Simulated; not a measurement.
# ZrO₂: geometry relaxation (part 1 of 2)

System: ZrO₂ (P2₁/c, 12 atoms in the cell).
Method: DFT, PBE, plane-wave PAW, default files, scalar-relativistic, frozen cores, no spin polarisation.

The structure derives from an entry of the Crystallography Open Database. It belongs to a series of runs on one base structure; here: ions relaxed at fixed cell. Figures and captions count atoms from 1; the log counts them from 0 in places.

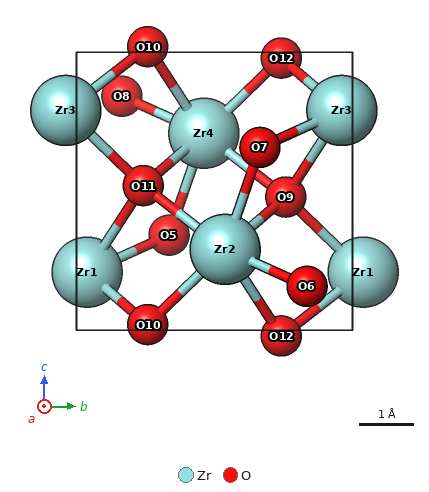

Figure 1. The structure as given in the input (ball-and-stick view of the cell of the calculation, along the a axis; atoms are numbered from 1 in the order of the input).

Input
```yaml
crystal:
  lattice:
    - [5.14204, 0.0, 0.0]
    - [0.0, 5.20869, 0.0]
    - [-0.8464447908, 0.0, 5.241990369]
  atoms:
    - { symbol: Zr, position: [0.2751, 0.0386, 0.209] }
    - { symbol: Zr, position: [0.7249, 0.5386, 0.291] }
    - { symbol: Zr, position: [0.7249, 0.9614, 0.791] }
    - { symbol: Zr, position: [0.2751, 0.4614, 0.709] }
    - { symbol: O, position: [0.0734, 0.3354, 0.3421] }
    - { symbol: O, position: [0.9266, 0.8354, 0.1579] }
    - { symbol: O, position: [0.9266, 0.6646, 0.6579] }
    - { symbol: O, position: [0.0734, 0.1646, 0.8421] }
    - { symbol: O, position: [0.4506, 0.7581, 0.4795] }
    - { symbol: O, position: [0.5494, 0.2581, 0.0205] }
    - { symbol: O, position: [0.5494, 0.2419, 0.5205] }
    - { symbol: O, position: [0.4506, 0.7419, 0.9795] }
kpoints:
  mp_grid: { grid: [5, 5, 5] }
scf:
  occupations: { method: fermi_dirac, width: 0.01 }
hamiltonian:
  xc: pbe
  pseudopotentials: { kind: paw, frozen_core: stored }
output:
  forces: true
  stress: true
  populations: true
  efg: { quadrupole_moments_barn: { Zr: -0.176, O: -0.02558 } }
relax:
  f_tol: 0.02
  max_steps: 60
```

Launched with:
```bash
dft run input.yaml --threads 2 --pin off --max-ram 4096MiB --backend cpu --events-out ev --progress --plain --runs-dir out
```

The program's output
```
Warning: output.stress: scf.convergence.dr2_threshold = 1e-7 eV (the SCF's general default) is looser than the 1.2e-9 eV advised for a printed stress (1e-10 eV for each atom of the cell: 12). What an SCF threshold leaves in a stress goes as its square root, and in the free energy as the threshold itself, and one threshold admits the most on a small cell: of the crystals measured, under no hybrid functional and no lock of the moments, on runs that ended without the residual-converged pass, on stresses that held no estimate of that error, the worst erred by over 100 MPa in a component at 1e-7 eV an atom and by under 5 at 1e-10. Every solve of this run answers to scf.convergence.dr2_threshold, and the tensor of one is reported: a single SCF on the reported geometry and on this run's grids (its basis.xc_grid and basis.ecutrho_ratio typed), with scf.convergence.dr2_threshold at 1.2e-9 eV or tighter, prints it and tightens no other solve. Else set scf.convergence.dr2_threshold to 1.2e-9 eV or tighter. The threshold is an SCF's pass mark: one that does not reach it within its budget of iterations ends unconverged, or closes short of it on a stop that the run arms, and scf.convergence.dr2_threshold's page says what that costs each kind of run
Zr: output.efg is read without spin–orbit coupling, which moves field gradients at and beside such atoms by some per cent and up to a factor of two; PAW files take it under magnetization.noncollinear and magnetization.spin_orbit
Engine: dft, aarch64-unknown-linux-gnu
Pseudopotentials: kind: paw
Pseudopotential: Zr, paw, valence charge 12, recommended cutoff 420 eV (normal), Zr.paw
Pseudopotential: O, paw, valence charge 6, recommended cutoff 420 eV (normal), O.paw
Functional definition: PBE
  parameter kappa = 0.804
  parameter beta = 0.06672455060314922
  exchange = pbe_x(kappa = kappa, mu = beta*pi^2/3)
  correlation = pbe_c(beta = beta)
Crystal: 12 atoms, lattice volume = 140.398 Å³
Basis set: ecut = 420 eV, 2747 PW (Γ), exchange–correlation on 72×72×72 points (8 copies of the dense FFT grid, shifted against one another)
Bands: 60, of which v1, the nominal top of the filled ones, is band 48 counted from 1 (47 counted from 0)
Symmetry: 4 space group operations
Space group: P21/c (ITA 14), of the structure as read, at distance tolerance 5.2e-5 Å
k-points: 39 of 125
Non-local potential: Zr, projectors of the file, l = 0: 3, l = 1: 2, l = 2: 2, l = 3: 2
Non-local potential: O, projectors of the file, l = 0: 2, l = 1: 2, l = 2: 1
PAW form: soft (Blöchl's): semilocal exchange-correlation on the pseudo side does not see the compensation charge
PAW one-centre angular grid: Zr, 590 points (default); XC on 64 Gauss nodes
PAW one-centre angular grid: O, 110 points (default); XC on 64 Gauss nodes
Initial density: superposition of atomic densities (neutral atoms: chi_scale 0, normalization atom), corrected by the library's trained network
Initial wavefunctions: pseudopotential atomic-orbital guess
Functional: x = pbe(κ = 0.804, μ = 0.2195149727645171), c = pbe(β = 0.06672455060314922)
SCF iter   1: F=—  HF=-21296.053359 eV  |F-HF|=—  |Δ(HF+E_count)|=         —  Δρ=3.55e-3  dr2=6.17e-3  ethr=1.77e-3  ⟨swp⟩=5.1  Hψ=8704  notcnv=0  defer=32
preconditioner: auto → Resta (q_TF=auto, 2.561 Å⁻¹)  ε∞=4.1  [insulator: Δε(μ)=3.770 eV  Ē_g=16.720 eV  σ=0.010 eV  W_gap=1.00  n_scr=34 (ndim 8)  ℏωp=29.4 eV  f_vac=0.026  D(μ)=0.00/eV (n_scr^D=0)  ε∞_Penn≈4.1]
SCF iter   2: F=—  HF=-21296.053744 eV  |F-HF|=—  |Δ(HF+E_count)|=   3.85e-4  Δρ=1.84e-3  dr2=1.23e-3  ethr=6.43e-6  ⟨swp⟩=2.3  Hψ=4829  notcnv=0  defer=239
SCF iter   3: F=—  HF=-21296.054633 eV  |F-HF|=—  |Δ(HF+E_count)|=   8.89e-4  Δρ=7.72e-4  dr2=3.24e-4  ethr=1.28e-6  ⟨swp⟩=2.0  Hψ=3266  notcnv=0  defer=239
SCF iter   4: F=—  HF=-21296.054900 eV  |F-HF|=—  |Δ(HF+E_count)|=   2.68e-4  Δρ=9.39e-5  dr2=7.75e-6  ethr=3.38e-7  ⟨swp⟩=2.2  Hψ=3623  notcnv=0  defer=239
iter 5 did not close the SCF: its close was put off for the readings that it lacked (scf_convergence_deferred on its scf_iter line)
SCF iter   5: F=-21296.054907 eV  HF=-21296.054909 eV  |F-HF|=2.32e-6  |Δ(HF+E_count)|=   8.75e-6  Δρ=5.73e-5  dr2=3.64e-6  ethr=8.07e-9  ⟨swp⟩=2.0  Hψ=3716  notcnv=0  defer=239
SCF iter   6: F=-21296.054909 eV  HF=-21296.054909 eV  |F-HF|=2.37e-8  |Δ(HF+E_count)|=   2.37e-7  Δρ=1.59e-5  dr2=3.53e-7  ethr=3.80e-9  ⟨swp⟩=2.0  Hψ=7077  notcnv=0
SCF 1 converged in 6 iterations: F = -21296.054909 eV  dr2 = 3.53e-7
  greatest PAW one-centre occupation: 0.995 electrons in one spin orbital (limit 2), on the Zr atom at site 3 (counted from 0), in its partial waves of l = 0
relax step   1: F+E_penalty+E_count = -21296.05490901 eV  Δ(F+E_penalty+E_count) = +0.000e0 eV  max|allowed force component| = 2.412e-1 eV/Å  Δτ_max = 0.0000 Å  (6 SCF iters, dr2 threshold 1.00e-5 eV, accepted)
Initial density: handed on by an earlier stage of this run
Initial wavefunctions: those handed on with the density
iter 1 solved again at ethr=1.59e-5 eV; its pass at ethr=3.10e-3 eV (dr2=1.52e-2 eV) is discarded
SCF iter   1: F=—  HF=-21296.061711 eV  |F-HF|=—  |Δ(HF+E_count)|=         —  Δρ=4.89e-3  dr2=1.50e-2  ethr=1.59e-5  ⟨swp⟩=2.3  Hψ=8049  notcnv=0  defer=239
preconditioner: auto → Resta (q_TF=auto, 2.561 Å⁻¹)  ε∞=4.1  [insulator: Δε(μ)=3.598 eV  Ē_g=16.720 eV  σ=0.010 eV  W_gap=1.00  n_scr=34 (ndim 8)  ℏωp=29.4 eV  f_vac=0.025  D(μ)=0.00/eV (n_scr^D=0)  ε∞_Penn≈4.1]
SCF iter   2: F=—  HF=-21296.059286 eV  |F-HF|=—  |Δ(HF+E_count)|=   2.42e-3  Δρ=2.35e-3  dr2=2.59e-3  ethr=1.56e-5  ⟨swp⟩=2.0  Hψ=3296  notcnv=0  defer=239
SCF iter   3: F=—  HF=-21296.059213 eV  |F-HF|=—  |Δ(HF+E_count)|=   7.31e-5  Δρ=9.61e-4  dr2=6.00e-4  ethr=2.70e-6  ⟨swp⟩=2.0  Hψ=3630  notcnv=0  defer=239
SCF iter   4: F=—  HF=-21296.059226 eV  |F-HF|=—  |Δ(HF+E_count)|=   1.31e-5  Δρ=1.99e-4  dr2=4.39e-5  ethr=6.25e-7  ⟨swp⟩=2.0  Hψ=3190  notcnv=0  defer=239
SCF iter   5: F=—  HF=-21296.059238 eV  |F-HF|=—  |Δ(HF+E_count)|=   1.22e-5  Δρ=1.08e-4  dr2=1.35e-5  ethr=4.57e-8  ⟨swp⟩=2.0  Hψ=3349  notcnv=0  defer=239
SCF iter   6: F=-21296.059237 eV  HF=-21296.059236 eV  |F-HF|=3.42e-7  |Δ(HF+E_count)|=   2.09e-6  Δρ=2.53e-5  dr2=6.74e-7  ethr=3.79e-9  ⟨swp⟩=2.5  Hψ=7736  notcnv=0
SCF 2 converged in 6 iterations: F = -21296.059237 eV  dr2 = 6.74e-7
  greatest PAW one-centre occupation: 0.995 electrons in one spin orbital (limit 2), on the Zr atom at site 2 (counted from 0), in its partial waves of l = 0
relax step   2: F+E_penalty+E_count = -21296.05923650 eV  Δ(F+E_penalty+E_count) = -4.327e-3 eV  max|allowed force component| = 2.271e-1 eV/Å  Δτ_max = 0.0326 Å  (6 SCF iters, dr2 threshold 3.64e-6 eV, accepted)
SCF iter   1: F=—  HF=-21296.075437 eV  |F-HF|=—  |Δ(HF+E_count)|=         —  Δρ=2.24e-3  dr2=2.98e-3  ethr=3.47e-5  ⟨swp⟩=3.3  Hψ=4800  notcnv=0  defer=242
preconditioner: auto → Resta (q_TF=auto, 2.561 Å⁻¹)  ε∞=4.1  [insulator: Δε(μ)=3.702 eV  Ē_g=16.731 eV  σ=0.010 eV  W_gap=1.00  n_scr=34 (ndim 8)  ℏωp=29.4 eV  f_vac=0.025  D(μ)=0.00/eV (n_scr^D=0)  ε∞_Penn≈4.1]
SCF iter   2: F=—  HF=-21296.074946 eV  |F-HF|=—  |Δ(HF+E_count)|=   4.90e-4  Δρ=1.09e-3  dr2=5.23e-4  ethr=3.10e-6  ⟨swp⟩=2.2  Hψ=3619  notcnv=0  defer=238
SCF iter   3: F=—  HF=-21296.074967 eV  |F-HF|=—  |Δ(HF+E_count)|=   2.01e-5  Δρ=4.31e-4  dr2=1.38e-4  ethr=5.45e-7  ⟨swp⟩=2.0  Hψ=3458  notcnv=0  defer=238
SCF iter   4: F=—  HF=-21296.074962 eV  |F-HF|=—  |Δ(HF+E_count)|=   4.63e-6  Δρ=9.17e-5  dr2=9.15e-6  ethr=1.44e-7  ⟨swp⟩=2.0  Hψ=3194  notcnv=0  defer=238
SCF iter   5: F=-21296.074963 eV  HF=-21296.074964 eV  |F-HF|=1.43e-6  |Δ(HF+E_count)|=   2.10e-6  Δρ=4.16e-5  dr2=2.05e-6  ethr=3.36e-9  ⟨swp⟩=4.0  Hψ=7294  notcnv=0
SCF 3 converged in 5 iterations: F = -21296.074963 eV  dr2 = 2.05e-6
relax step   3: F+E_penalty+E_count = -21296.07496259 eV  Δ(F+E_penalty+E_count) = -1.573e-2 eV  max|allowed force component| = 3.860e-2 eV/Å  Δτ_max = 0.0163 Å  (5 SCF iters, dr2 threshold 3.22e-6 eV, accepted)
SCF iter   1: F=—  HF=-21296.075852 eV  |F-HF|=—  |Δ(HF+E_count)|=         —  Δρ=9.59e-4  dr2=1.04e-3  ethr=1.20e-5  ⟨swp⟩=3.0  Hψ=4731  notcnv=0  defer=242
preconditioner: auto → Resta (q_TF=auto, 2.561 Å⁻¹)  ε∞=4.1  [insulator: Δε(μ)=3.688 eV  Ē_g=16.730 eV  σ=0.010 eV  W_gap=1.00  n_scr=34 (ndim 8)  ℏωp=29.4 eV  f_vac=0.024  D(μ)=0.00/eV (n_scr^D=0)  ε∞_Penn≈4.1]
SCF iter   2: F=—  HF=-21296.075725 eV  |F-HF|=—  |Δ(HF+E_count)|=   1.27e-4  Δρ=5.46e-4  dr2=3.40e-4  ethr=1.09e-6  ⟨swp⟩=1.0  Hψ=2691  notcnv=0  defer=242
SCF iter   3: F=—  HF=-21296.075703 eV  |F-HF|=—  |Δ(HF+E_count)|=   2.15e-5  Δρ=2.58e-4  dr2=7.53e-5  ethr=3.54e-7  ⟨swp⟩=2.0  Hψ=3187  notcnv=0  defer=242
SCF iter   4: F=—  HF=-21296.075626 eV  |F-HF|=—  |Δ(HF+E_count)|=   7.75e-5  Δρ=5.51e-5  dr2=2.59e-6  ethr=7.84e-8  ⟨swp⟩=2.0  Hψ=3214  notcnv=0  defer=242
SCF iter   5: F=—  HF=-21296.075628 eV  |F-HF|=—  |Δ(HF+E_count)|=   1.57e-6  Δρ=1.93e-5  dr2=3.83e-7  ethr=2.70e-9  ⟨swp⟩=2.0  Hψ=3233  notcnv=0  defer=242
SCF iter   6: F=-21296.075628 eV  HF=-21296.075628 eV  |F-HF|=4.95e-8  |Δ(HF+E_count)|=   3.53e-8  Δρ=9.66e-6  dr2=9.83e-8  ethr=1.04e-10  ⟨swp⟩=4.3  Hψ=7510  notcnv=0
SCF 4 converged in 6 iterations: F = -21296.075628 eV  dr2 = 9.83e-8
relax step   4: F+E_penalty+E_count = -21296.07562751 eV  Δ(F+E_penalty+E_count) = -6.649e-4 eV  max|allowed force component| = 1.272e-2 eV/Å  Δτ_max = 0.0144 Å  (6 SCF iters, accepted)
```

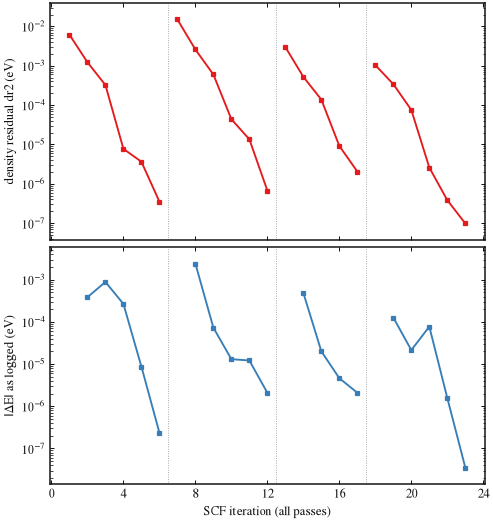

Figure 2. Convergence of the self-consistent field: density residual dr2 and size of the energy change against the SCF iteration. The dotted lines part the SCF passes of the relaxation: geometry steps, rejected trials and re-solves on a re-selected basis. The passes take 6, 6, 5 and 6 iterations.

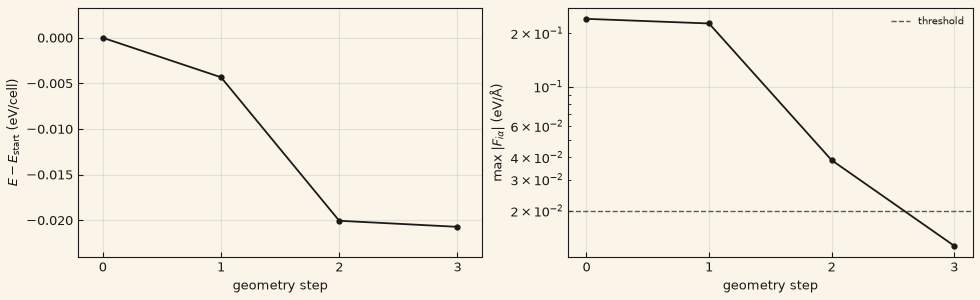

Figure 3. Progress of the relaxation, step by step (the first geometry is step 0 here and step 1 in the log).

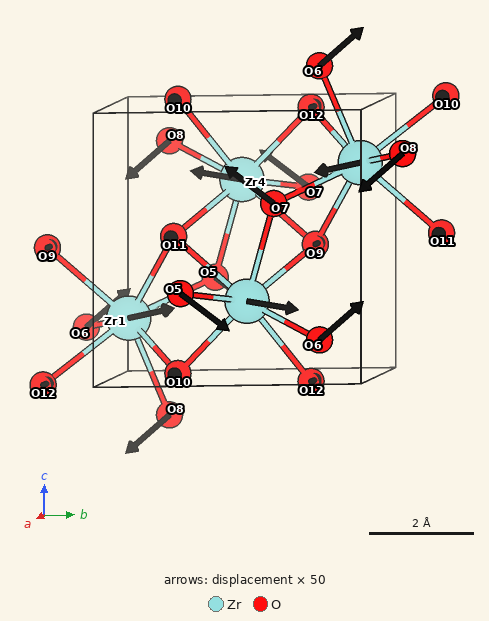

Figure 4. The starting structure with the displacements as black arrows, magnified 50 times (ball-and-stick view of the cell of the calculation, with bonded neighbours outside it, seen at an oblique angle). The energy falls by 20.7 meV per cell of the calculation in 3 geometry steps. Largest force component: 0.24 eV/Å at the start, 0.013 eV/Å at the end. The largest moves, 0.024 Å, are those of O5, O6, O7 and O8. Largest moves by element: O 0.024 Å, Zr 0.021 Å. The cell doesn't change. Among the contacts that change: Zr1–O8 2.158 → 2.169 Å, Zr1–O11 2.259 → 2.250 Å, Zr1–O12 2.245 → 2.249 Å, Zr1–O10 2.179 → 2.175 Å. The space group stays P2_1/c (No. 14). (Atoms are counted from 1 in the order of the input.)

```
NSCF: frozen V_eff on 39 k-points
the band table was solved once a step of the walk had ended and its energy, with any forces and stress, was formed, with the checks that follow a solve (11198 applications of the Hamiltonian). They found nothing against the state; the energy, forces and stress were not computed again (output.eigenvalues in the input reference)
SCF converged after 6 iterations
Free energy (F): -21296.075628 eV
Harris-Foulkes:  -21296.075628 eV  (|F-HF|=4.95e-8)
Internal energy: -21296.075628 eV  (E = F + TS)
E sigma→0 (E₀):  -21296.075628 eV
Fermi energy:    12.381631 eV
--- Per-component energies (eV) ---
  E_band       = -359.134217
  E_kinetic    = 2751.897426
  E_local      = -5063.179112  (includes V_loc(G=0)·N_el)
  E_nonlocal   = 685.773083
  E_hartree    = 1698.826342
  E_xc         = -1247.513678
  E_vxc        = -1530.742775  (∫ρ·V_xc dr)
  E_paw        = -13076.014665  (= ΣΔE_a)
  E_vpaw       = -600.561192  (= ΣTr[D̂ρ^β])
  E_aug_tail   = 0.019961  (compensation charges beyond the density's cutoff)
  E_ewald      = -7045.884984
  E_smearing   = -0.000000  (= −TS)
  E_closure    = -0.000000  (closes the sum)
  Σ components = -21296.075628   (vs F -21296.075628, Δ=0.00e0)
--- Forces (eV/Å), atoms counted from 1 ---
  atom   1  Zr    -0.00814465    -0.01271686    -0.00771869
  atom   2  Zr     0.00814465    -0.01271686     0.00771869
  atom   3  Zr     0.00814465     0.01271686     0.00771869
  atom   4  Zr    -0.00814465     0.01271686    -0.00771869
  atom   5  O     -0.00687749    -0.00062742    -0.00219868
  atom   6  O      0.00687749    -0.00062742     0.00219868
  atom   7  O      0.00687749     0.00062742     0.00219868
  atom   8  O     -0.00687749     0.00062742    -0.00219868
  atom   9  O     -0.00928451    -0.00571574     0.00303550
  atom  10  O      0.00928451    -0.00571574    -0.00303550
  atom  11  O      0.00928451     0.00571574    -0.00303550
  atom  12  O     -0.00928451     0.00571574     0.00303550
  max |Σ_I F_I| component: 4.34e-18 eV/Å
```

Time and hardware: the run behind this (12 atoms in its input) took 71 s (wall time) on 2 threads of Arm Neoverse N1, with a peak memory of 0.6 GiB. The host was shared with other jobs. The program was a development build.
